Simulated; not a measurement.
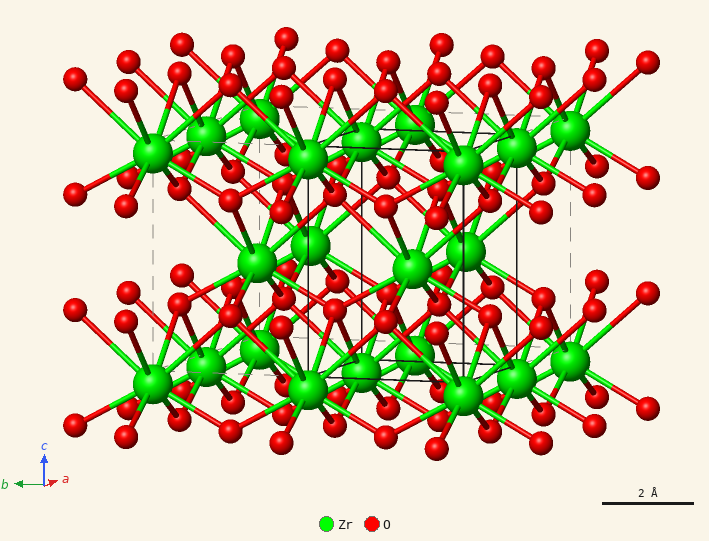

Shown here is a ball-and-stick view of the crystal, taken from a general direction. The drawing covers 2×2×1 cells, and the solid lines enclose one conventional unit cell. A few atoms beyond the faces are included.

ZrO2, space group I4mm (No. 107), a = 3.62 Å, b = 3.62 Å, c = 5.12 Å, α = 90.00°, β = 90.00°, γ = 90.00°.

Theory: DFT PBE, scalar-relativistic, plane waves, PAW. Numerical settings: wavefunction cutoff 420 eV, k-points about 0.27 Å⁻¹ apart, Gaussian smearing of 0.05 eV, no spin polarisation.

Is the electronic structure metallic or gapped?

An insulator at this level, with a gap of 3.20 eV on the k-mesh (the true edges may lie between mesh points, so the gap can be somewhat smaller).

What is the pressure at this volume?

The computed pressure is 9.1 GPa (compressed: it would expand). The stress isn't hydrostatic: its largest component is 9.6 GPa in size.

Its origin is a structure as deposited in the Crystallography Open Database. The cell was then strained or its atoms displaced on purpose. It was run through an electronic-structure code as a DFT input.

At this level of theory the run's own cell isn't at rest (compressed, at 9 GPa and force components up to 2.1 eV/Å), so its distances can differ from those at equilibrium, the more so the softer the solid.

Run time: the PBE single point behind this (3 atoms in its input) took 1.4 s on 2 threads of Arm Neoverse V2, with a peak memory of 0.32 GiB. Command: `dft run input.yaml --threads 2 --pin off --max-ram 5120MiB --backend cpu --events-out ev --progress --plain --runs-dir out`. The host was shared, and the program was a development build.
